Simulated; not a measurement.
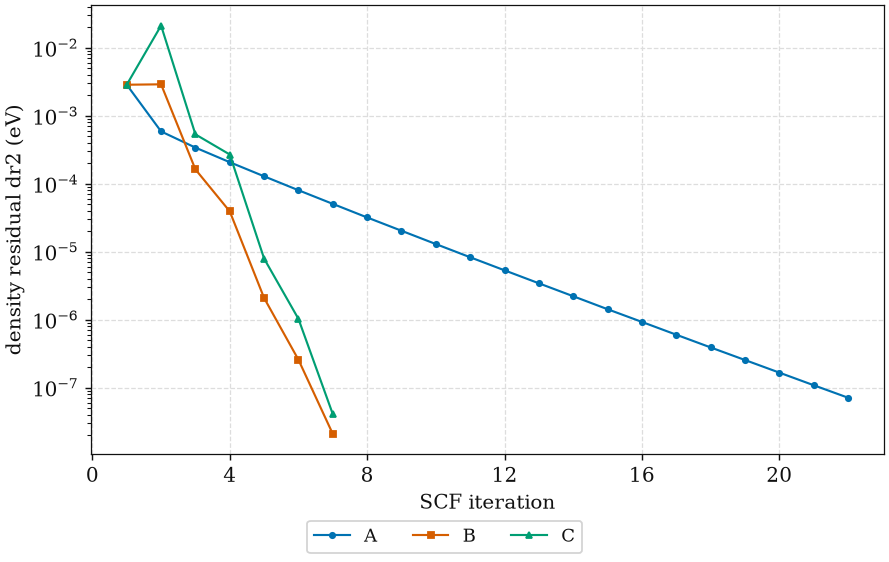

Convergence of one system under several settings.
The run: Cd₂SnO₄ (Pbam, 14 atoms in the cell), by the program, DFT, PBE, PAW, plane waves, scalar-relativistic; cutoff 420 eV, 4×2×6 k-mesh, Fermi–Dirac smearing of 0.05 eV.
All start from atomic densities corrected by a trained network.
Iteration limit: 100.

A: linear mixing, beta 0.2, no preconditioner
B: Broyden, beta 0.5, history 8, no preconditioner
C: Broyden, beta 1.0, history 8, no preconditioner

Question: How did each run end?

Answer: Run B converged in 7 iterations. Run C converged in 7 iterations. Run A converged in 22 iterations.

The converged runs agree in energy within 1 meV per atom.

Run times: 3 timed runs behind this (inputs of 14 atoms) took 9.3 to 15 s of wall time each, on 2 threads of Intel Xeon Platinum 8488C (Sapphire Rapids). The hosts were shared, so the times are rough. The program was a development build.
